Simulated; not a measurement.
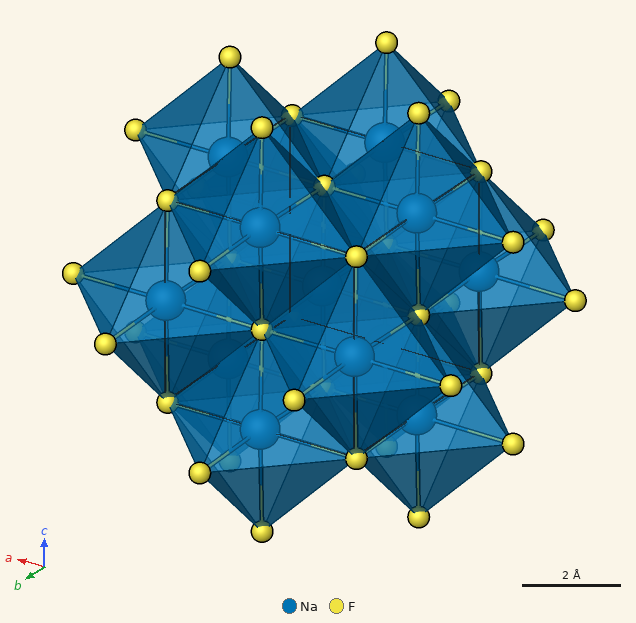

A polyhedral rendering, viewed from a general direction. Atoms at the boundary of the drawn cell (a repeat of the simulation cell) (the box) are drawn once for each face, edge or corner they touch. Some neighbours outside the box are added.

NaF, a = 4.65 Å, b = 4.65 Å, c = 4.65 Å, α = 90.00°, β = 90.00°, γ = 90.00°.

The calculation used DFT PBEsol, scalar-relativistic, plane waves, PAW, with plane-wave cutoff 420 eV, k-points about 0.29 Å⁻¹ apart, Gaussian smearing of 0.05 eV, no spin polarisation.

### Is the electronic structure metallic or gapped?

An insulator at this level, with a gap of 6.14 eV on the k-mesh (the true edges may lie between mesh points, so the gap can be somewhat smaller).

### What pressure does the calculation give for this cell?

The computed pressure is -0.5 GPa (stretched: it would shrink).

Its origin is a measured structure from the Crystallography Open Database. The cell was then strained or its atoms displaced on purpose. The program was used for an electronic-structure calculation on it.

The PBEsol single point behind this (2 atoms in its input) took 3.3 s on one thread (processor not recorded). The program was a development build.
